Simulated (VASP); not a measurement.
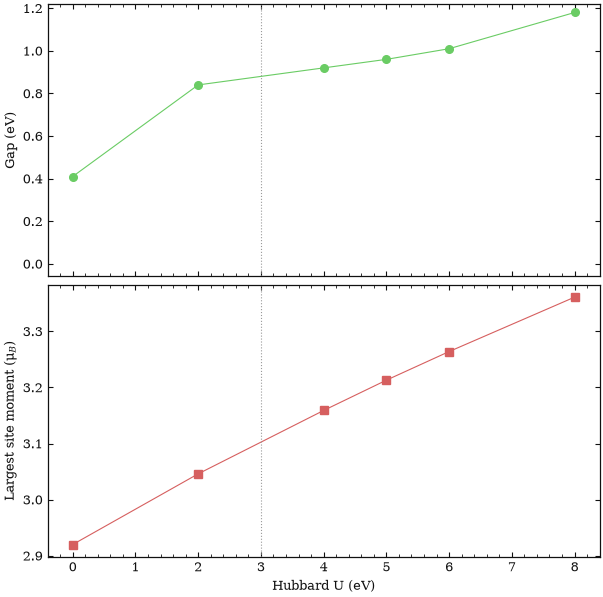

Band gap on the k mesh and largest site moment against U. One run is left out (dotted line).

System: CrSBr, space group Pmmn, 6 atoms in the cell; a = 3.54 Å, b = 4.76 Å, c = 8.39 Å, α = 90.00°, β = 90.00°, γ = 90.00°. A Hubbard U on Cr d is varied; the state is ferromagnetic throughout. VASP; PBE, VASP PAW PBE potentials, release 64 (Br, Cr_pv, S), collinear spin, ferromagnetic start, no spin-orbit coupling, 6×5×3 k mesh, 520 eV cutoff, Fermi-Dirac smearing of 0.05 eV.

```csv
U (eV),gap (eV),moment (μB)
0,0.41,2.92
2,0.84,3.05
4,0.92,3.16
5,0.96,3.21
6,1.01,3.26
8,1.18,3.36
```

Estimate the gap at U = 3 eV.

Answer. A parabola through the gapped points gives 0.83 eV; the run gives 0.89 eV and a moment of 3.10 μB.

The gap goes from 0.41 eV at U = 0 eV to 1.18 eV at U = 8 eV. For each eV of U it grows by 0.21 eV at first and by 0.08 eV at the end. The largest site moment rises from 2.92 to 3.36 μB.

An odd mesh through Γ misses points on the zone boundary, where band edges often lie. Spin-orbit coupling is left out, which matters for Br. The magnetic state is the one that this start led to; another may lie lower. The cell is a database's computed one. LDA, GGA and most meta-GGA functionals understate gaps. The size of a U depends on the program's projectors, so values don't carry over to other programs.

Wall time of the runs with 6 atoms in the input: PBE+U single point (6 runs), 7.1 to 9.8 min each; PBE single point, 7.8 min. They ran on one MPI rank of AMD EPYC 7571. Launch command: `mpirun -np 1 vasp_std > vasp.out`. This isn't a like-for-like benchmark. The hosts were shared with other jobs.
